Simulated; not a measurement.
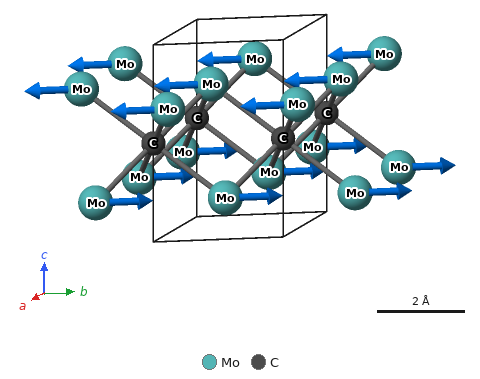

One vibrational mode of crystalline Mo₂C at the zone centre. The blue arrows give the relative displacements of the atoms. A ball-and-stick model of the cell of the calculation, seen slightly off an axis.

These are results of an electronic-structure code, DFT PBE, scalar-relativistic, plane waves, PAW, not measurements. Settings: plane-wave cutoff 420 eV; k-point mesh 18 × 18 × 10; occupations fermi dirac; smearing width 0.15 eV; no spin polarisation.

The frequencies depend somewhat on the k-mesh and the smearing.

Give the symmetry, activity and frequency of this mode.

This is the E_g mode (doubly degenerate; one member of the set is drawn) at 5.36 THz, the lowest optical level, Raman-active by symmetry. The C atoms stay at rest; atoms of one kind move against one another, with no net shift of their sublattice.

Limits of the set-up: without a dispersion correction the spacing of layers or molecules that only dispersion holds together is unreliable.

Time and hardware: the PBE phonon run behind this needed 7.3 min (wall time) on one thread of Intel Xeon Platinum 8259CL (Skylake/Cascade Lake), with a peak memory of 1.8 GiB. The host was shared, so the time is rough. The program was a development build.
